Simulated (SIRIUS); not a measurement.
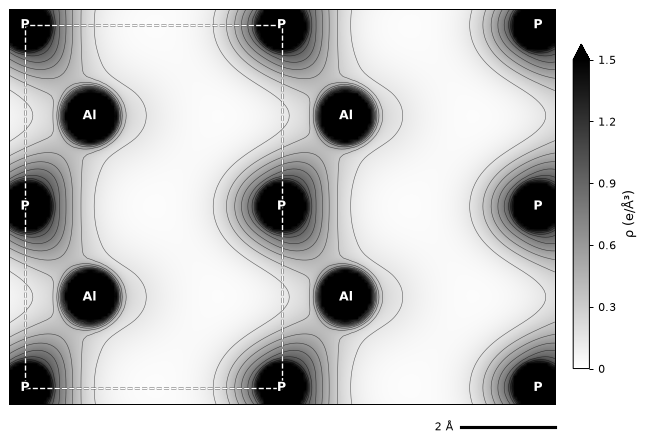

Figure. AlP. Total electron density on the (101) plane of the conventional cell.

Space group F-43m.

All numbers below come from Kohn-Sham DFT of a periodic cell, PBEsol, all-electron FP-LAPW (SIRIUS 7.12.0).

**What does the map show?**

- The plane passes through P and Al nuclei.
- Al–P (2.36 Å): ρ is about 0.52 e/Å³ halfway.
- Between the atoms the lowest density in this plane is 0.02 e/Å³.

A run of the PBEsol single point behind this (2 atoms in its input) took 30 s of wall time on one thread of Intel Xeon Platinum 8488C (Sapphire Rapids). The host was shared, so the time is rough.
